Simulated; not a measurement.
**Run report: Cd27Te26, single-point calculation (part 1 of 2)**

The run: single-point calculation of Cd27Te26 (defect cell, 53 atoms in the cell). Method and program: DFT PBE, scalar-relativistic, plane waves, PAW, spin-polarised.

The structure derives from a Materials Project entry.

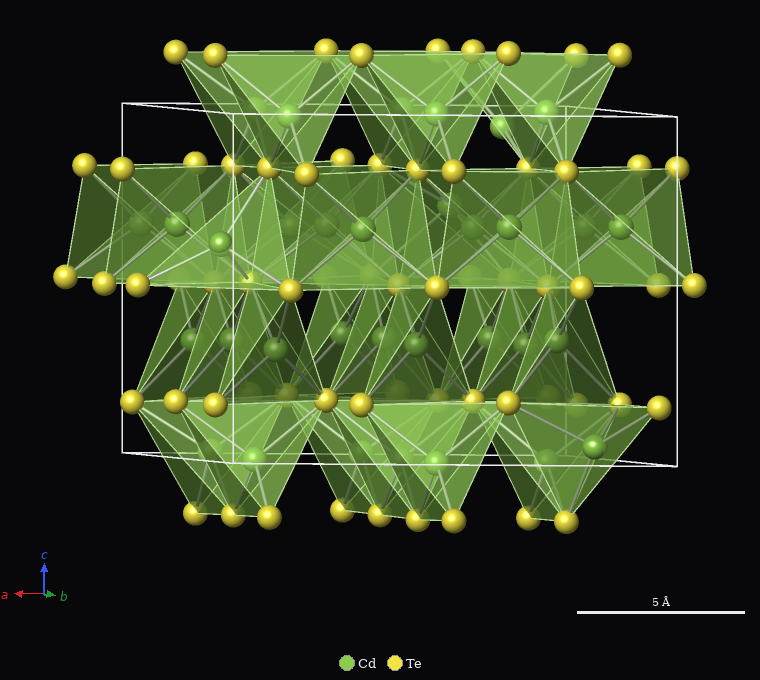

Figure 1. The structure (polyhedral view of the cell of the calculation, seen at an oblique angle; polyhedra are completed across the faces of the cell). An atom can appear more than once, as a periodic image.

**Input file**
```yaml
crystal:
  lattice:
    - [13.872079, 0.0, 0.0]
    - [-6.936039, 12.013573, 0.0]
    - [0.0, 0.0, 10.500072]
  atoms:
    - { symbol: Cd, position: [0.173364642, 0.008152564, 0.3338661819] }
    - { symbol: Cd, position: [0.1729169069, 0.3279480606, 0.3252160943] }
    - { symbol: Cd, position: [0.1891653834, 0.6739931209, 0.3482836644] }
    - { symbol: Cd, position: [0.5063500634, 0.0130017142, 0.3443077143] }
    - { symbol: Cd, position: [0.4916719018, 0.3281279421, 0.3404469941] }
    - { symbol: Cd, position: [0.5058971723, 0.6745357716, 0.3338078035] }
    - { symbol: Cd, position: [0.8434750013, 0.0137603898, 0.3228171274] }
    - { symbol: Cd, position: [0.8402700057, 0.3479299419, 0.3341962893] }
    - { symbol: Cd, position: [0.8221735544, 0.6739526572, 0.3168904416] }
    - { symbol: Cd, position: [0.0008029312, 0.1744393524, 0.6606926209] }
    - { symbol: Cd, position: [-0.0003998209, 0.4927510544, 0.668985045] }
    - { symbol: Cd, position: [-0.0306884127, 0.7672805573, 0.620102416] }
    - { symbol: Cd, position: [0.2989537472, 0.1502530012, 0.7181701111] }
    - { symbol: Cd, position: [0.333718762, 0.5004039825, 0.6655391769] }
    - { symbol: Cd, position: [0.3394569373, 0.843184122, 0.6770553685] }
    - { symbol: Cd, position: [0.6615422871, 0.1718911723, 0.657270206] }
    - { symbol: Cd, position: [0.6645658655, 0.5024860026, 0.669616296] }
    - { symbol: Cd, position: [0.6669589396, 0.837120031, 0.6679008346] }
    - { symbol: Cd, position: [0.177787898, 0.1390907392, -0.0555407728] }
    - { symbol: Cd, position: [0.1682766436, 0.4990653656, -0.0033530378] }
    - { symbol: Cd, position: [0.1255272306, 0.7613270667, 0.0477678184] }
    - { symbol: Cd, position: [0.5033397736, 0.1703830723, 0.0082535046] }
    - { symbol: Cd, position: [0.4963587278, 0.4978291727, 0.000447106] }
    - { symbol: Cd, position: [0.5003468568, 0.8339179841, 0.0002942497] }
    - { symbol: Cd, position: [0.8435903294, 0.1707809377, 0.0102330485] }
    - { symbol: Cd, position: [0.823838529, 0.489059153, -0.0024741058] }
    - { symbol: Cd, position: [0.8338575441, 0.839881317, -0.0094642311] }
    - { symbol: Te, position: [0.1687010096, 0.3362928399, 0.8303606827] }
    - { symbol: Te, position: [0.1666840606, 0.6683086437, 0.8303708958] }
    - { symbol: Te, position: [0.5049419288, 0.0063792705, 0.8399273877] }
    - { symbol: Te, position: [0.5033172229, 0.3361691828, 0.8367953038] }
    - { symbol: Te, position: [0.5009175029, 0.6681871231, 0.8331890905] }
    - { symbol: Te, position: [0.8362973534, 0.0061396981, 0.828106114] }
    - { symbol: Te, position: [0.8317576586, 0.3283543592, 0.8329396059] }
    - { symbol: Te, position: [0.835727487, 0.6680346699, 0.8368645331] }
    - { symbol: Te, position: [0.0168393484, 0.1598886667, 0.1494090471] }
    - { symbol: Te, position: [0.0078514673, 0.5143174386, 0.1615967553] }
    - { symbol: Te, position: [0.0022521213, 0.8463017594, 0.1626635127] }
    - { symbol: Te, position: [0.3310450197, 0.1695262386, 0.1601923299] }
    - { symbol: Te, position: [0.3359083939, 0.5061059847, 0.1685437202] }
    - { symbol: Te, position: [0.3398482476, 0.8393467695, 0.1736911743] }
    - { symbol: Te, position: [0.6731552334, 0.1748258358, 0.1726929129] }
    - { symbol: Te, position: [0.6642028639, 0.495761426, 0.1678076104] }
    - { symbol: Te, position: [0.67094526, 0.839419781, 0.1650420373] }
    - { symbol: Te, position: [0.1691155058, 0.1676494827, 0.5066266484] }
    - { symbol: Te, position: [0.1636614277, 0.4944986195, 0.4977404423] }
    - { symbol: Te, position: [0.176185023, 0.844023282, 0.5039448172] }
    - { symbol: Te, position: [0.4781686642, 0.1601157948, 0.5161732027] }
    - { symbol: Te, position: [0.5020843328, 0.5043880781, 0.4985496814] }
    - { symbol: Te, position: [0.5006032117, 0.8381615788, 0.5024232322] }
    - { symbol: Te, position: [0.8350964356, 0.1744525662, 0.4940862184] }
    - { symbol: Te, position: [0.8400116081, 0.5148232918, 0.5041516352] }
    - { symbol: Te, position: [0.8293424319, 0.8372692608, 0.4915071253] }
magnetization:
  spin_polarized: true
basis:
  ecutwfc: 420
  fft_grid_basis: typed
kpoints:
  mp_grid: { grid: [3, 3, 1] }
hamiltonian:
  xc: pbe
  pseudopotentials: { kind: paw }
scf:
  occupations: { method: gaussian, width: 0.05 }
  n_extra_bands: 19
output:
  forces: true
  stress: false
  eigenvalues: true
  bader: false
  write_density: false
  volumetric_format: npy
  populations: true
  band_densities: [{ e_range: [-0.75, -0.14] }, { e_range: [0.14, 0.75] }]
  dos:
    e_range: [-30, 8]
    de: 0.02
    method: { smearing: { sigma: 0.03, scheme: gaussian } }
    projected: { site_lists: { Cd: [Cd], Te: [Te] } }
checkpoint:
  read: start.run
  write: ck
  compress: false
  write_wavefunctions: false
  write_every: 100000
```

Command:
```bash
dft run input.yaml --threads 8 --pin off --max-ram 16384MiB --backend cpu --events-out ev --progress --plain --runs-dir out
```

**Output**
```
Warning: checkpoint.read: spin seed differs: saved a35f0594e119…, current bb842403ecc0…; the loaded state replaces the seed-built initial guess (but the starting_ns of a DFT+U solve that opens without the state's occupation matrices), so the run may converge into the producing seed's basin, or, where the symmetry group that follows from this deck's starting moments and starting_ns does not hold the saved magnetisation, lose that magnetisation at its first build. Where atoms have moved since the state was saved, this difference can also decide whether moments are moved with them. A self-consistent run of this deck without the state starts from its starting moments and, under a DFT+U term, its starting_ns
scf.n_extra_bands = 19 over 478 filled bands (N_el = 956.0): the run solves 497 bands
Engine: dft, aarch64-unknown-linux-gnu
Pseudopotentials: kind: paw
Pseudopotential: Cd, paw, valence charge 20, recommended cutoff 420 eV (normal), Cd.paw
Pseudopotential: Te, paw, valence charge 16, recommended cutoff 420 eV (normal), Te.paw
Functional definition: PBE
  parameter kappa = 0.804
  parameter beta = 0.06672455060314922
  exchange = pbe_x(kappa = kappa, mu = beta*pi^2/3)
  correlation = pbe_c(beta = beta)
Crystal: 53 atoms, lattice volume = 1749.871 Å³
Basis set: ecut = 420 eV, 34145 PW (Γ), exchange–correlation on 192×192×144 points (8 copies of the dense FFT grid, shifted against one another)
Bands: 497, of which v1, the nominal top of the filled ones, is band 478 counted from 1 (477 counted from 0)
Symmetry: 1 space group operations
Space group: P1 (ITA 1), of the structure as read, at distance tolerance 1.2e-4 Å
k-points: 5 of 9 (time reversal used)
Non-local potential: Cd, projectors of the file, l = 0: 3, l = 1: 2, l = 2: 2, l = 3: 1
Non-local potential: Te, projectors of the file, l = 0: 2, l = 1: 2, l = 2: 2, l = 3: 2
PAW form: soft (Blöchl's): semilocal exchange-correlation on the pseudo side does not see the compensation charge
PAW one-centre angular grid: Cd, 590 points (default); XC on 64 Gauss nodes
PAW one-centre angular grid: Te, 590 points (default); XC on 64 Gauss nodes
Initial density: read from a saved state, or passed on in memory by an earlier SCF of this step, an earlier step, the calling program or the single point that the run made first
Stability of the state it starts from, as read at its close in the collinear treatment: not read negative (Ritz values of 1 − χ₀K, real part plus size of imaginary part, from 0.93 to 0.94, by its mixing steps under no symmetry); its run was given moments
Initial wavefunctions: pseudopotential atomic-orbital guess
Functional: x = pbe(κ = 0.804, μ = 0.2195149727645171), c = pbe(β = 0.06672455060314922)
iter 1 solved again at ethr=6.89e-8 eV; its pass at ethr=3.10e-3 eV (dr2=6.59e-4 eV) is discarded
SCF iter   1: F=—  HF=-404365.975858 eV  |F-HF|=—  |Δ(HF+E_count)|=         —  Δρ=4.43e-7 (↑4.38e-7 ↓4.43e-7)  dr2=2.83e-8  dr2_m=5.30e-12  M=0.000 μB ∫|m|=0.000 μB  β_m=0.30  ethr=6.89e-8  ⟨swp⟩=4.0  Hψ=35064  notcnv=0
eigensolver tolerance schedule: the retry pair's looser diagonalisation over-reported the residual by 23299.83 of it (diagonalisation noise at 1.08 of the residual, at the tolerance the schedule requests for it); recorded, not acted on — ethr = c·dr2/N_el stays at c = 1.0e-1
preconditioner: auto → Resta (q_TF=auto, 2.467 Å⁻¹)  ε∞=6.3  [insulator: Δε(μ)=0.303 eV  Ē_g=8.435 eV  σ=0.050 eV  W_gap=1.00  n_scr=440 (ndim 8)  ℏωp=19.4 eV  f_vac=0.082  D(μ)=0.00/eV (n_scr^D=0)  ε∞_Penn≈6.3]
spin=Collinear: Resta preconditioning applied to the charge; magnetization (m = ρ↑ − ρ↓) channel mixes plain (no charge-response kernel on spin).
SCF iter   2: F=—  HF=-404365.978611 eV  |F-HF|=—  |Δ(HF+E_count)|=   2.75e-3  Δρ=2.92e-7 (↑2.90e-7 ↓2.92e-7)  dr2=1.78e-8  dr2_m=2.64e-12  M=0.000 μB ∫|m|=0.000 μB  β_m=0.54  ethr=2.96e-12  ⟨swp⟩=6.8  Hψ=21586  notcnv=0
SCF iter   3: F=-404365.978611 eV  HF=-404365.978611 eV  |F-HF|=1.41e-8  |Δ(HF+E_count)|=   1.78e-8  Δρ=2.04e-7 (↑2.03e-7 ↓2.04e-7)  dr2=9.06e-9  dr2_m=3.46e-13  M=0.000 μB ∫|m|=0.000 μB  ethr=1.86e-12  ⟨swp⟩=1.0  Hψ=12118  notcnv=0
SCF 1 converged in 3 iterations: F = -404365.978611 eV  dr2 = 9.06e-9
  greatest PAW one-centre occupation: 1.000 electrons in one spin orbital (limit 2), on the Cd atom at site 18 (counted from 0), in its partial waves of l = 0
NSCF: frozen V_eff on 5 k-points
SCF converged after 3 iterations
Magnetization: 0.0000 μB (478.0000 up, 478.0000 down)
Absolute magnetization: 0.0000 μB (∫|ρ↑−ρ↓|, with the PAW one-centre terms)
Spin contamination: 0.0000 ħ² per cell (⟨S²⟩ above its minimum at these occupations)
Per-site moments (μB) at R_I (Å): [(-5.6483061619611734e-9, 1.1829968449019457), (-2.2239792190281193e-9, 1.1911527352735785), (-4.846190368837653e-9, 1.1599154601967434), (-3.744409715190466e-9, 1.1935441505398614), (-2.820308638552379e-9, 1.1956861431039278), (-2.4827144140125522e-9, 1.193904306662448), (-4.304091188361458e-9, 1.1907668549917882), (7.448502646470132e-13, 1.1985379583026696), (-5.282149487279205e-9, 1.1627771655556476), (-4.254044400604379e-9, 1.1882046679301066), (-4.171121263049714e-9, 1.1866648670195339), (-1.1978716366013862e-8, 1.1521504707575267), (1.4448097488166404e-9, 1.1837023903514625), (-1.6245115050261356e-9, 1.1816979929398903), (-4.225030860883145e-9, 1.1756350398427344), (-2.8186360261647457e-9, 1.1867439650550453), (-4.3115874455037175e-9, 1.1846094388601986), (-1.9931702364647912e-9, 1.1910808815566507), (-3.5064476576537973e-9, 1.1837023903514625), (-4.061469189282732e-9, 1.1783674205171706), (-1.2581683235956151e-8, 1.1509509971486096), (-3.5719506954781246e-9, 1.183339255659811), (-1.9171681453782575e-9, 1.1817683491202648), (-1.7207524708577895e-9, 1.1942915921396178), (-2.9482259031734187e-9, 1.1882222055790912), (-4.446659792992568e-9, 1.182181663411368), (-5.03631616996348e-9, 1.1776960247163235), (2.3977404447175913e-9, 1.1783674205171706), (2.224019557205754e-8, 1.162220993320657), (-3.703120971053761e-10, 1.1756350398427344), (8.675895664704318e-9, 1.1817683491202648), (-3.6351552405985894e-13, 1.1942915921396178), (-1.0639015105935916e-9, 1.1776960247163235), (1.988474274465008e-9, 1.182181663411368), (2.37423531207519e-8, 1.163688310773705), (1.938648651823882e-8, 1.1882222055790912), (3.638443278975095e-9, 1.2003629648056129), (1.768277032541353e-8, 1.1509509971486096), (4.287589171320011e-9, 1.1829968449019457), (-5.064974186235949e-9, 1.191129253197843), (1.4278126843335171e-8, 1.180993814713887), (5.8321652853771395e-9, 1.1947657760595225), (6.780521161659698e-10, 1.1627771655556476), (6.048658352285747e-9, 1.193904306662448), (8.3279225703205e-9, 1.1882046679301066), (-6.024106747754807e-10, 1.1599154601967434), (1.7392908966541087e-8, 1.1521504707575267), (1.6812836374563823e-8, 1.1867439650550453), (-3.2726072110834835e-9, 1.1931783264700122), (5.657128926734963e-9, 1.193974030845933), (6.48940573244077e-9, 1.1915997181936016), (2.9990272413062222e-9, 1.206367647308366), (1.5949316839717432e-8, 1.1868923582231765)]
Free energy (F): -404365.978611 eV
Harris-Foulkes:  -404365.978611 eV  (|F-HF|=1.41e-8)
Internal energy: -404365.978610 eV  (E = F + TS)
E sigma→0 (E₀):  -404365.978611 eV
Entropy (-TS):   -0.000001 eV (-0.000 meV/atom)
Fermi energy:    8.271206 eV
--- Per-component energies (eV) ---
  E_band       = -20653.980369
  E_kinetic    = 18301.764213
  E_local      = -138918.567046  (includes V_loc(G=0)·N_el)
  E_nonlocal   = -7162.853618
  E_hartree    = 70139.431390
  E_xc         = -7985.018040
  E_vxc        = -8666.473062  (∫ρ·V_xc dr)
  E_paw        = -231481.070250  (= ΣΔE_a)
  E_vpaw       = -24486.698994  (= ΣTr[D̂ρ^β])
  E_aug_tail   = -0.004362  (compensation charges beyond the density's cutoff)
  E_ewald      = -107259.660897
  E_smearing   = -0.000001  (= −TS)
  E_closure    = -0.000000  (closes the sum)
  Σ components = -404365.978611   (vs F -404365.978611, Δ=0.00e0)
--- Forces (eV/Å), atoms counted from 1 ---
  atom   1  Cd    -0.00044649    -0.01366288     0.00211875
  atom   2  Cd    -0.00058557    -0.02258820     0.01196310
  atom   3  Cd     0.00976553     0.02113701    -0.01081057
  atom   4  Cd    -0.01247042    -0.00724825    -0.00524976
  atom   5  Cd     0.00183422    -0.02041082    -0.01507110
  atom   6  Cd    -0.00278748    -0.02694067     0.00312048
  atom   7  Cd     0.00624317    -0.00396440     0.00330863
  atom   8  Cd     0.00172302     0.01731710    -0.00600402
  atom   9  Cd    -0.00965488     0.02935823     0.01588032
  atom  10  Cd     0.00166228     0.00728161     0.00557845
  atom  11  Cd    -0.00965116     0.00398682    -0.00912971
  atom  12  Cd    -0.00161311    -0.00340241    -0.01140517
  atom  13  Cd    -0.00694873    -0.00623123     0.00076104
  atom  14  Cd     0.00077618     0.00404426     0.00683674
  atom  15  Cd     0.00826195    -0.00397733     0.01983587
  atom  16  Cd    -0.00561954     0.00167235     0.00381014
  atom  17  Cd     0.01887971    -0.00262810    -0.01535800
  atom  18  Cd    -0.00979197    -0.00644176    -0.01548317
  atom  19  Cd     0.00766400     0.00474671     0.00845877
  atom  20  Cd    -0.01209444     0.00895379    -0.00271135
  atom  21  Cd     0.00189977     0.00689497     0.00178760
  atom  22  Cd    -0.01118028     0.01221964    -0.00509931
  atom  23  Cd     0.00736501    -0.00249728    -0.00364568
  atom  24  Cd     0.00989262    -0.00597183     0.01128831
  atom  25  Cd    -0.00896670     0.00254779    -0.00060946
  atom  26  Cd     0.00771083     0.00667748     0.01355801
  atom  27  Cd    -0.00496469    -0.00197157    -0.00636737
  atom  28  Te    -0.00973490     0.01589501    -0.01323490
  atom  29  Te     0.04092573    -0.00425876    -0.01147285
  atom  30  Te     0.02370974    -0.01912148    -0.02423727
  atom  31  Te     0.00807866     0.01045486     0.02818689
  atom  32  Te    -0.00318146     0.01161758     0.00249829
  atom  33  Te    -0.02819088    -0.00871060     0.00757080
  atom  34  Te     0.00192377    -0.02733489    -0.00260981
  atom  35  Te    -0.02748034    -0.00839710     0.00498544
  atom  36  Te    -0.00804193     0.01163128     0.01455345
  atom  37  Te    -0.01008245    -0.02126834     0.01884410
  atom  38  Te     0.02778053     0.00403953     0.04049040
  atom  39  Te     0.01576569     0.02943221     0.00685296
  atom  40  Te     0.00778241     0.00895478    -0.00454119
  atom  41  Te    -0.01636329    -0.00592583     0.00968120
  atom  42  Te     0.00985245     0.00435386    -0.00550720
  atom  43  Te    -0.00818809    -0.03002818    -0.00437779
  atom  44  Te    -0.02032550     0.01387642    -0.03210813
  atom  45  Te    -0.00895132     0.01610199    -0.02247790
  atom  46  Te     0.00232016    -0.02369034    -0.00270201
  atom  47  Te    -0.03219099     0.01862251    -0.04118689
  atom  48  Te     0.00891990     0.00673726    -0.00689740
  atom  49  Te    -0.00639074     0.00469633     0.00181307
  atom  50  Te     0.00523569     0.01236109     0.02024004
  atom  51  Te     0.00901480    -0.00334687     0.00294009
  atom  52  Te    -0.00783593    -0.00546263     0.00588284
  atom  53  Te     0.03874628    -0.01015580     0.00545193
  max |Σ_I F_I| component: 2.51e-5 eV/Å
--- Band table (eV; the first three rows and the last of 10) ---
```

Cost: the run behind this (53 atoms in its input, 3 SCF iterations) needed 19 min (wall time) on 8 threads of Arm Neoverse V1, with a peak memory of 12 GiB. The host was shared, so the time is rough. The program was a development build.
